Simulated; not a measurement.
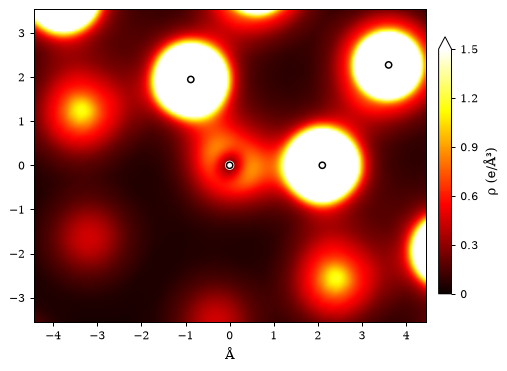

A point defect in Te2Mo, in a 54-site supercell (partly relaxed, largest force 0.20 eV/Å): valence pseudo-density, on a plane through the defect site (centre) and two of its neighbours; periodic copies of the defect may show near the edges. Circles mark nuclei.

Host space group P6_3/mmc; k mesh 3×3×1, Gaussian smearing of 0.05 eV; spin-polarised. The defect started at one place with small seeded moments; other sites and spin states weren't tried.

Computed with DFT PBE, scalar-relativistic, plane waves, PAW.

Question: Which defect is it: a molybdenum vacancy, interstitial H or B on a tellurium site?

Answer: B on a tellurium site: the site holds an atom whose density differs from that of its host twins. Counted by group (filled d shells left out), the cell holds 3 valence electrons fewer than the perfect one, and a moment of 0.9 μB.

Of two timed runs behind this (inputs of 54 atoms), the shorter needed 20 s of wall time and the longer 14 min, on 8 threads of AMD EPYC 7R43 (Zen 3). The machines were shared, so the times are rough. The program was a development build.
